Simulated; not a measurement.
## Electronic structure of AlGaN2 in real space

Input

```
crystal:
  lattice:
    - [3.0810751861, 0.0, 0.0]
    - [-1.540537593, 2.6682893821, 0.0]
    - [0.0, 0.0, 4.9928462955]
  atoms:
    - { symbol: Ga, position: [0.6666666667, 0.3333333333, 0.49717421] }
    - { symbol: Al, position: [0.0, 0.0, 0.99926377] }
    - { symbol: "N", position: [0.0, 0.0, 0.62815839] }
    - { symbol: "N", position: [0.6666666667, 0.3333333333, 0.11180364] }
hamiltonian:
  xc: pbe
  pseudopotentials: { kind: paw }
kpoints:
  mp_grid: { grid: [10, 10, 5] }
scf:
  occupations: { method: fermi_dirac, width: 0.05 }
output:
  forces: true
  stress: true
  eigenvalues: true
  write_density: true
  write_potential: true
  elf: true
  volumetric_format: npy
```

Command:

```sh
dft run input.yaml --threads 2 --pin off --max-ram 5120MiB --backend cpu --events-out ev --progress --plain --runs-dir out
```

Below, planes, directions and counts refer to the conventional cell (a = 3.08 Å, b = 3.08 Å, c = 4.99 Å, α = 90.00°, β = 90.00°, γ = 120.00°).

Space group P3m1; a structure from a database of computed crystals, not necessarily the ambient phase; computed pressure about 19 GPa in this cell.

The calculation used Kohn-Sham DFT of a periodic cell, PBE, built-in PAW.

In a PAW calculation such maps are meaningful between the atoms, not at the nuclei.

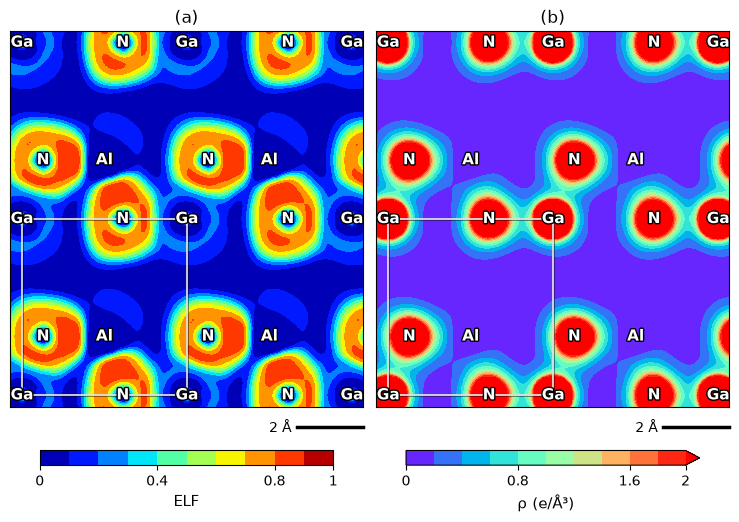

Figure 1. (a) electron localisation function; (b) valence electron density on the (110) plane of the conventional cell.

What do the fields say about this system?

Answer. The plane passes through Ga, Al and N nuclei.
Al–N (1.85 Å): the density is about 0.74 e/Å³ at the midpoint; the ELF peaks at about 0.90 between the atoms, as expected for a shared but strongly polarised pair.
Ga–N (1.90 Å): ρ is about 0.82 e/Å³ halfway; the ELF peaks at about 0.85 in the valence shell of N, 0.6 Å from its nucleus, and is about 0.50 at the midpoint.
Between the atoms the lowest density in this plane is 0.04 e/Å³.

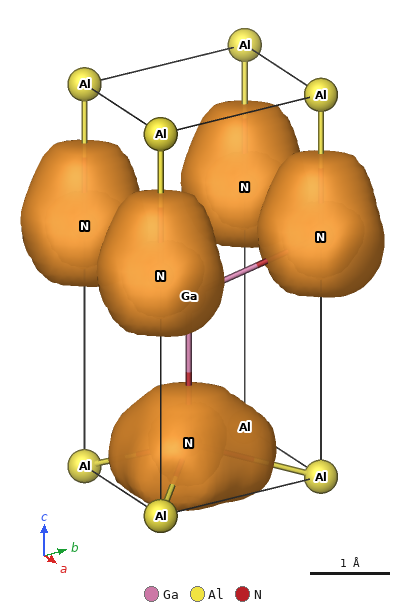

Figure 2. Isosurface of the ELF at 0.75 (orange), seen slightly off an axis. Only the valence region is drawn (cores and ρ < 0.01 e/Å³ removed). Sticks mark near contacts.

Where are the electrons localised?

Answer. The surface consists of two regions on N in which the atom's valence shell and bonds are merged, counted in one cell of 4 atoms. Regions shared between cells count once.

Does the calculation make it a metal, or give it a gap?

Answer. It is gapped, with a Kohn–Sham gap of 3.3 eV on the k-point mesh (the band edges may lie off the mesh, which would make the gap smaller).

Timing: the PBE single point behind this (4 atoms in its input) took 4.3 s of wall time on 2 threads of Intel Xeon at 2.7 GHz, with a peak memory of 0.39 GiB. The host was shared, and the program was a development build.
